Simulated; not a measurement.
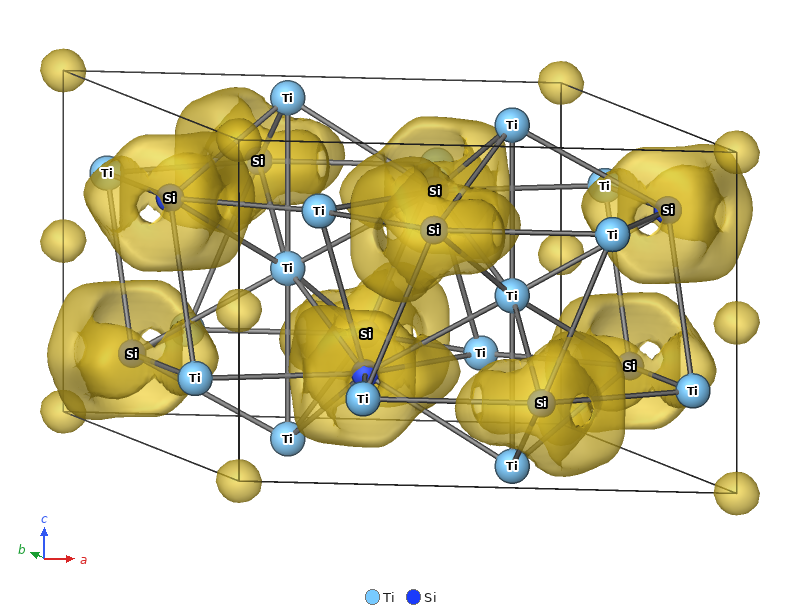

Figure. Ti$_{5}$Si$_{3}$. Isosurface of the ELF at 0.7 (yellow), seen slightly off an axis. Core shells and regions of very low density are left out. Sticks mark near contacts.

Space group P6₃/mcm; computed without spin polarisation.

These are results of DFT LDA, scalar-relativistic, plane waves, PAW, not measurements.

In a PAW calculation such maps are meaningful between the atoms, not at the nuclei.

Describe the localisation domains.

Answer. The ELF exceeds this value in six regions wrapped around Si (the valence shell of each) and two pockets between the atoms, centred on no nucleus (multi-centre or interstitial), counted in one cell of 16 atoms. Regions shared between cells count once.

Values along some short contacts:
Ti–Ti (2.51 Å): the ELF is about 0.20 at the midpoint (no localised pair shows between them). Ti–Si (2.52 Å): the ELF peaks at about 0.70 in the valence shell of Si, 0.9 Å from its nucleus, and is about 0.30 at the midpoint.

Time and hardware: the LDA single point behind this (16 atoms in its input) needed 41 s (wall time) on 4 threads of Intel Xeon Platinum 8488C (Sapphire Rapids), with a peak memory of 1.9 GiB. The host was shared, and the program was a development build.
